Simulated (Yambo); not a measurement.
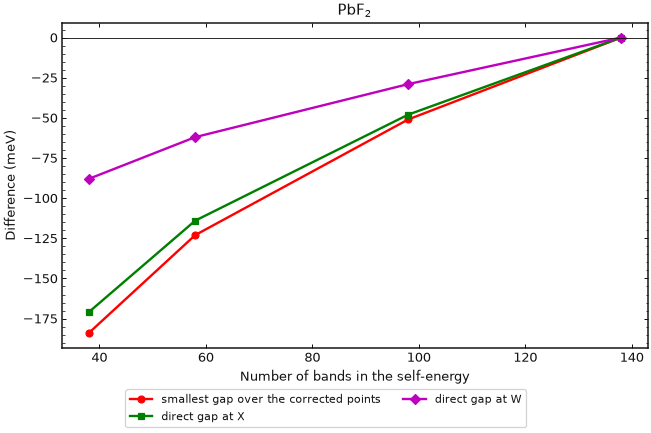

G0W0 gaps of fluorite-type PbF₂, space group Fm-3m (No. 225), 3 atoms in the primitive cell (cubic a = 5.927 Å) as the number of bands in the self-energy is raised, all else fixed. The plot shows differences from the last run. Method: PBEsol, PseudoDojo 0.4 SR PBEsol stringent, no spin polarisation, no spin-orbit coupling, 4×4×4 k mesh, 1225 eV cutoff, fixed occupations (Yambo 5.3.0); in the last run, G0W0 with frequency dependence of W plasmon pole, bands in the response 138, bands in the self-energy 138, cutoff of the response matrix 15 Ry and cutoff of exchange and Vxc 90 Ry.

> Which number of bands in the self-energy is enough for 10 meV?

The smallest gap over the corrected points starts −184 meV from the last run and still moves by 51 meV in the last step, from 98 to 138. The direct gap at X starts −171 meV from the last run and still moves by 48 meV in the last step, from 98 to 138. The direct gap at W starts −88 meV from the last run and still moves by 29 meV in the last step, from 98 to 138. This holds at the response cutoff of these runs; a larger one needs more bands.

| number of bands in the self-energy | smallest gap over the corrected points (eV) | direct gap at X (eV) | direct gap at W (eV) |
| --- | --- | --- | --- |
| 38 | 6.134 | 6.331 | 8.130 |
| 58 | 6.195 | 6.388 | 8.156 |
| 98 | 6.267 | 6.454 | 8.189 |
| 138 | 6.318 | 6.502 | 8.218 |

The k mesh is coarse (spacing up to 0.46 Å⁻¹), so the values aren't converged. Spin-orbit coupling is left out, which matters for Pb. The settings that aren't varied aren't converged either.

Cost: 4 timed runs behind this (inputs of 3 atoms) took 49 s to 2.7 min of wall time each, on one thread of Intel Xeon 6975P-C (Granite Rapids). The hosts were shared, so the times are rough. The ground-state runs before Yambo's aren't counted.
